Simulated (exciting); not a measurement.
## SrTl: 7 runs along one coordinate

System: SrTl (2 atoms in the cell).
Method: Kohn-Sham DFT of a periodic cell, PBEsol, all-electron LAPW+lo, shipped species files, no spin polarisation (exciting sodium).

The 7 runs differ only in the geometry, by an even scaling of the cell at fixed fractional positions. The structure derives from an entry of the Crystallography Open Database.

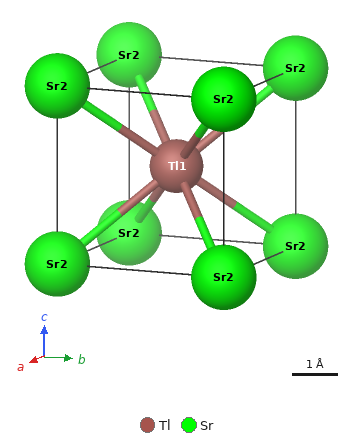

Figure 1. The structure of run 4 (ball-and-stick view of the cell of the calculation, seen slightly off an axis; atoms are numbered from 1 in the order of the input). An atom can appear more than once, as a periodic image.

### Input of run 4
```
<input>
  <title>SrTl</title>
  <structure speciespath="./" tshift="false">
    <crystal scale="1">
      <basevect>7.619375734491 0.000000000000 0.000000000000</basevect>
      <basevect>0.000000000000 7.619375734491 0.000000000000</basevect>
      <basevect>0.000000000000 0.000000000000 7.619375734491</basevect>
    </crystal>
    <species speciesfile="Tl.xml" rmt="2.3">
      <atom coord="0.500000000000 0.500000000000 0.500000000000"/>
    </species>
    <species speciesfile="Sr.xml" rmt="2.3">
      <atom coord="0.000000000000 0.000000000000 0.000000000000"/>
    </species>
  </structure>
  <groundstate do="fromscratch" ngridk="7 7 7" rgkmax="9" gmaxvr="14" lmaxapw="10" lmaxmat="10" lmaxvr="8" xctype="GGA_PBE_SOL" stype="Fermi Dirac" swidth="0.00183747" nempty="10" ValenceRelativity="iora*" epsengy="1e-05" epspot="1e-05" maxscl="60" tforce="true" outputlevel="normal"/>
  <properties>
    <chargedensityplot>
      <plot3d>
        <box grid="21 21 21">
          <origin coord="0 0 0"/>
          <point coord="1 0 0"/>
          <point coord="0 1 0"/>
          <point coord="0 0 1"/>
        </box>
      </plot3d>
    </chargedensityplot>
    <elfplot>
      <plot3d>
        <box grid="21 21 21">
          <origin coord="0 0 0"/>
          <point coord="1 0 0"/>
          <point coord="0 1 0"/>
          <point coord="0 0 1"/>
        </box>
      </plot3d>
    </elfplot>
    <exccplot>
      <plot3d>
        <box grid="21 21 21">
          <origin coord="0 0 0"/>
          <point coord="1 0 0"/>
          <point coord="0 1 0"/>
          <point coord="0 0 1"/>
        </box>
      </plot3d>
    </exccplot>
  </properties>
</input>
```

Command:
```bash
OMP_NUM_THREADS=1 exciting_smp
```

Run 3 has the same physical settings and fractional positions; its lattice vectors (Å) are:
```
   4.004939    0.000000    0.000000
   0.000000    4.004939    0.000000
   0.000000    0.000000    4.004939
```

### Results, with one run withheld

```csv
run,volume per atom (Å³),"free energy per atom, from the lowest run given (meV)"
1,30.808,5.36
2,31.463,0.53
3,32.119,?
4,32.774,0.00
5,33.430,3.53
6,34.085,8.53
7,34.741,15.50
```

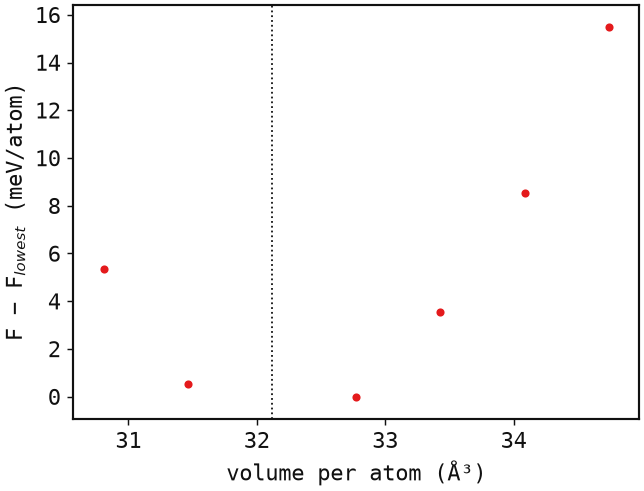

Figure 2. Free energy per atom of the runs given; the dotted line marks run 3.

Fit the runs given and predict run 3.

A cubic polynomial in V^(−2/3) (the Birch–Murnaghan form), fitted to the 6 runs given, misses them by at most 0.13 meV per atom. With x = V^(−2/3) − 0.09752 Å⁻², it reads F = 0.26802 − 1936.7 x + 6.8404e+05 x² + 1.3379e+07 x³ (meV per atom). At run 3 it gives −1.06 meV per atom, and the run itself gives −0.88. The fit has its minimum at 32.161 Å³ per atom, where V d²F/dV² gives 32 GPa: the bulk modulus at this level, since symmetry fixes the shape and the positions.

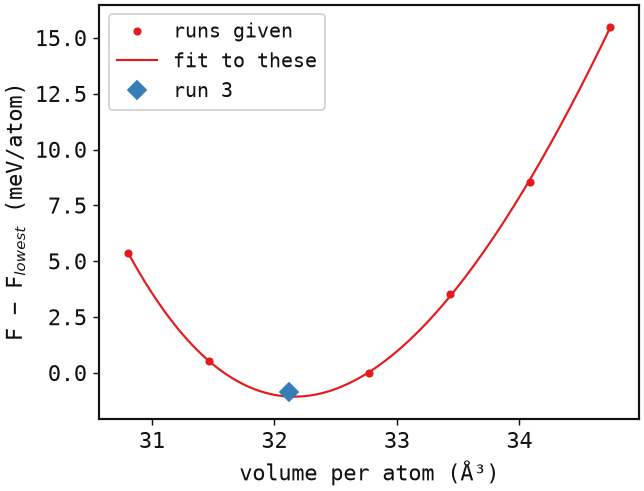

Figure 3. The fit and the withheld run.

### Some lines of the output (run 3)
```
[...]
 DOS at Fermi energy (states/Ha/cell)       :        38.65092344
 Absolute change in total energy   (target) :  0.308713E-03  ( 0.100000E-04)
 Total energy                               :    -23461.05391533
 DOS at Fermi energy (states/Ha/cell)       :        38.65087190
 Absolute change in total energy   (target) :  0.301814E-04  ( 0.100000E-04)
 Total energy                               :    -23461.05391834
 Fermi energy                               :         0.23989640
 DOS at Fermi energy (states/Ha/cell)       :        38.65087405
 Absolute change in total energy   (target) :  0.300557E-05  ( 0.100000E-04)
 Total energy                               :    -23461.05391895
 DOS at Fermi energy (states/Ha/cell)       :        38.65087497
 Absolute change in total energy   (target) :  0.612952E-06  ( 0.100000E-04)
 Total energy                               :    -23461.05391840
 DOS at Fermi energy (states/Ha/cell)       :        38.65087466
```

Notes: Spin–orbit coupling is left out, which matters for Tl.

Wall-clock times with 2 atoms in the input: PBEsol equation of state (6 runs), 1.9 to 2.8 min each; PBEsol single point, 2.9 min. They ran on one thread of Arm Neoverse V1. This isn't a like-for-like benchmark. The hosts were shared, so the times are rough.
